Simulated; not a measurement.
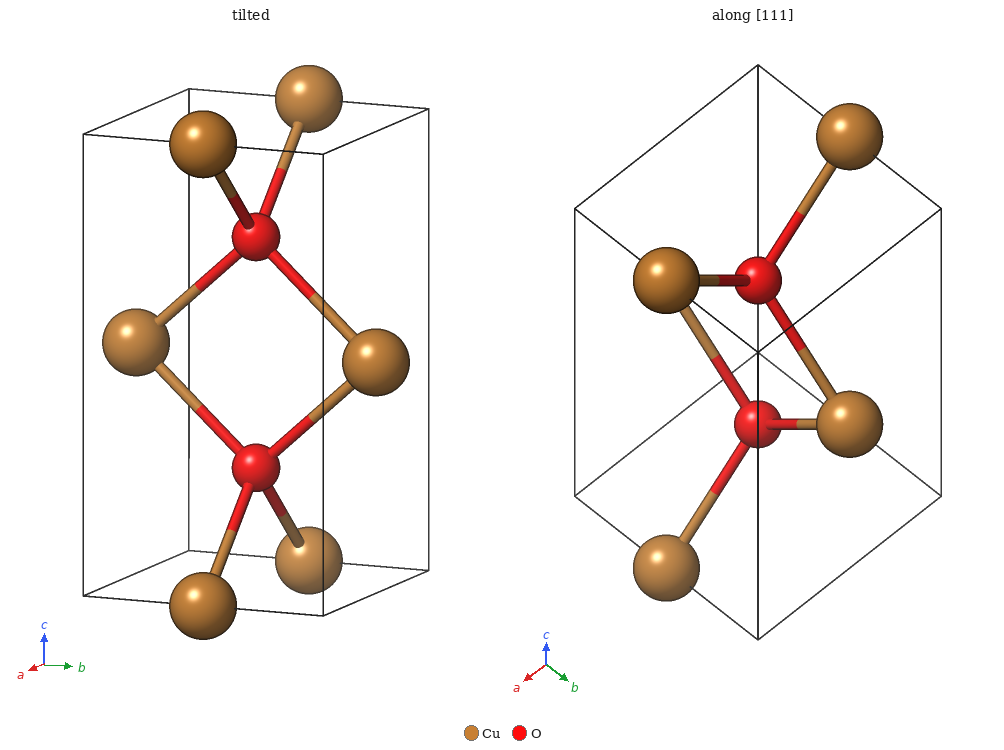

A ball-and-stick rendering, viewed slightly off an axis and along [111]. The unit cell is outlined; an atom on or near a face, edge or corner is repeated at each equivalent position.

What is this?

The stoichiometry is CuO. Within 0.01 Å the space group is P4_2/mmc (No. 131), primitive tetragonal. With Z = 2, the cell contains 2 Cu, 2 O. The neighbours of Cu are four O in a distorted square planar arrangement. Each O atom is coordinated by four Cu in a distorted tetrahedral arrangement. Some metal-metal contacts may not be counted. The bonds build a three-dimensional framework.

It goes back to a structure listed in the Materials Project. It was relaxed with the program, DFT PBE, scalar-relativistic, plane waves, PAW under a constraint or pressure on the cell, so some stress remains.

At this level of theory the run's own cell isn't at rest (compressed, at 10 GPa), so its distances can differ from those at equilibrium, the more so the softer the solid.

Time and hardware: the run behind this (4 atoms in its input) took 68 s (wall time) on one thread of Arm Neoverse V2, with a peak memory of 0.53 GiB. The host was shared with other jobs. The program was a development build.
